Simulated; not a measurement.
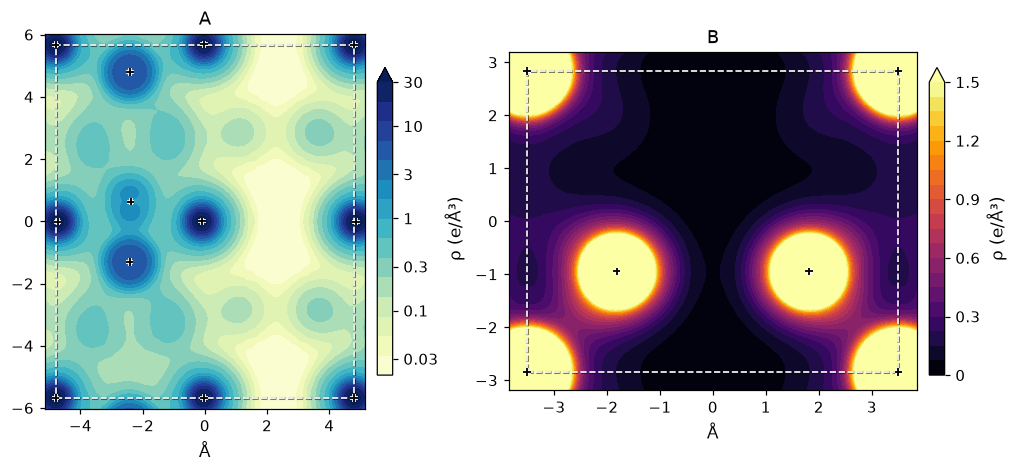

The valence charge density (pseudo) of 2 systems, each on a plane through atoms (crosses mark nuclei in the plane).

These are results of an electronic-structure code, DFT PBE+D3(BJ), scalar-relativistic, plane waves, PAW, not measurements.

System 1: WSe2, the (110) plane of the conventional cell. Space group P-6m2; a cell that goes back to a database of computed crystals (as listed there, or changed since), not necessarily the ambient phase.

```
W Se
1.0
     3.27901    0.00000    0.00000
    -1.63951    2.83971    0.00000
     0.00000    0.00000    7.00564
W Se
1 2
Cartesian
  0.0000 0.0000 0.0000
  0.0000 1.8931 1.6853
  0.0000 1.8931 5.3204
```

System 2: W12CSe24 (cell charge +2, with a compensating background) (cell with a defect), the (101) plane of the calculation cell. 

```
CELL_PARAMETERS angstrom
-3.27901 5.67942 7.00564
-3.27901 -5.67942 7.00564
6.55802 0.00000 7.00564
ATOMIC_POSITIONS crystal
W 0.50370 0.49745 0.00109
W 0.83577 0.33259 0.83416
W 0.17713 0.67120 0.15375
W 0.33371 0.33606 0.33208
W 0.66483 0.66783 0.66947
W 0.33905 0.83442 0.82873
W 0.66885 0.16547 0.16813
W 0.99961 0.50327 0.49898
W 0.01467 0.99845 0.98960
W 0.49869 0.00059 0.50278
W 0.80189 0.83407 0.36613
W 0.16695 0.17150 0.66370
Se 0.41714 0.58109 0.24636
Se 0.75127 0.41140 0.08156
Se 0.07749 0.75041 0.41264
Se 0.24757 0.41864 0.57738
Se 0.58313 0.74434 0.91657
Se 0.26234 0.91736 0.07179
Se 0.58043 0.24771 0.41386
Se 0.91381 0.58083 0.74706
Se 0.91457 0.07657 0.24925
Se 0.41248 0.08567 0.74548
Se 0.73845 0.91962 0.60038
Se 0.08385 0.25012 0.91197
Se 0.56765 0.74861 0.42939
Se 0.91843 0.59163 0.25354
Se 0.25141 0.92440 0.58457
Se 0.42196 0.58306 0.75555
Se 0.75603 0.91813 0.09038
Se 0.42089 0.08785 0.25386
Se 0.75397 0.42084 0.58755
Se 0.09581 0.75154 0.90587
Se 0.08626 0.25744 0.41637
Se 0.59027 0.25024 0.92035
Se 0.92161 0.08790 0.75007
Se 0.25519 0.41935 0.08440
C 0.97219 0.83727 0.19444
```

Q: Which map belongs to which system?

A: Panel A is system 2, W12CSe24: the plane holds W, Se and C. W–C (1.94 Å): ρ is about 1.3 e/Å³ halfway. Panel B is system 1, WSe2: the plane holds W and Se. W–Se (2.53 Å): the density is about 0.55 e/Å³ at the midpoint.

Wall-clock times: PBE+D3(BJ) cell relaxation (3 atoms), 36 s on 2 threads; PBE+D3(BJ) relaxation (37 atoms), 4.7 min on 4 threads. They ran on Intel Xeon Platinum 8259CL (Skylake/Cascade Lake). Launch command of the longer: `dft run input.yaml --threads 4 --pin off --max-ram 10240MiB --backend cpu --events-out ev --progress --plain --runs-dir out`. The times give a sense of scale, and aren't a controlled comparison. The hosts were shared with other jobs. The program was a development build.
